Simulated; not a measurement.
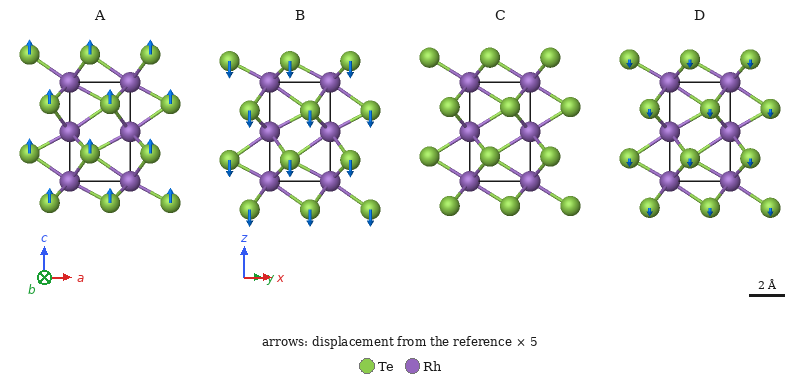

A crystal of TeRh (P6_3/mmc): the whole Te sublattice is shifted rigidly, along Cartesian [0 0 1], all else fixed. A ball-and-stick model of the cell of the calculation, repeated 1 × 2 × 1 with one cell outlined, seen along the b axis. Blue arrows: displacements from the reference.

The calculation used DFT PBEsol, scalar-relativistic, plane waves, PAW. (plane-wave cutoff 420 eV; k-point mesh 12 × 12 × 8; occupations gaussian; smearing width 0.15 eV; no spin polarisation). Energies (free energies at the smearing named) are counted from the cell as listed in its source, which wasn't relaxed.

Order these geometries by energy, lowest first.

Answer. Lowest first: C (the displacement 0.00 Å, 0.0 meV/cell), D (the displacement −0.10 Å, 35.1 meV/cell), A (the displacement 0.175 Å, 108.0 meV/cell), B (the displacement −0.20 Å, 141.7 meV/cell). Over the whole scan: of the computed points the lowest is at the displacement 0.00 Å, 0.0 meV/cell. A fit over the points gives a curvature at zero of about 7 eV/Å² per cell. The well is symmetric. At the highest point the shortest interatomic distance is 2.60 Å, against 2.70 Å in the reference. The distortion takes the space group from P6_3/mmc to P6_3mc.

Timing: 9 of the runs behind this (PBEsol single point; inputs of 4 atoms) took 22 to 30 s of wall time each (median 27 s), on one thread of Arm Neoverse V1. Launch command: `dft run input.yaml --threads 1 --pin off --max-ram 2560MiB --backend cpu --events-out ev --progress --plain --runs-dir out`. The hosts were shared, and the program was a development build.
